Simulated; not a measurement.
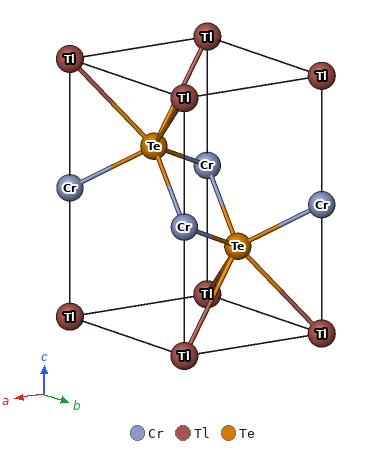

The figure gives a ball-and-stick picture of the atoms, viewed from a general direction. The conventional unit cell is outlined; an atom on or near a face, edge or corner is repeated at each equivalent position.

Cell parameters: a = 4.110 Å, b = 4.110 Å, c = 7.949 Å, α = 90.00°, β = 90.00°, γ = 120.00°.

Q: Count the atoms and give the formula.

A: TlCrTe₂. The cell holds 1 Tl, 1 Cr, 2 Te, counting shared atoms by their share.

Q: What space-group symmetry does the structure have?

A: P-3m1 (No. 164), with Cr on 1b, Tl on 1a and Te on 2d.

Q: How many neighbours does Te have, and of what kind?

A: Three Cr and three Tl in a distorted trigonal prismatic arrangement (about 2.8 Å to Cr, 3.5 Å to Tl).

Q: How far does the bonding extend?

A: The bonds build a three-dimensional framework.

The structure was taken from a structure listed in the Materials Project. Earlier steps of the study may have refined or changed the cell and positions. It was run through an electronic-structure code as a DFT input.

Cost: the run behind this (4 atoms in its input) took 11 s of wall time on 2 threads of Arm Neoverse V2, with a peak memory of 0.55 GiB. The host was shared, so the time is rough. The program was a development build.
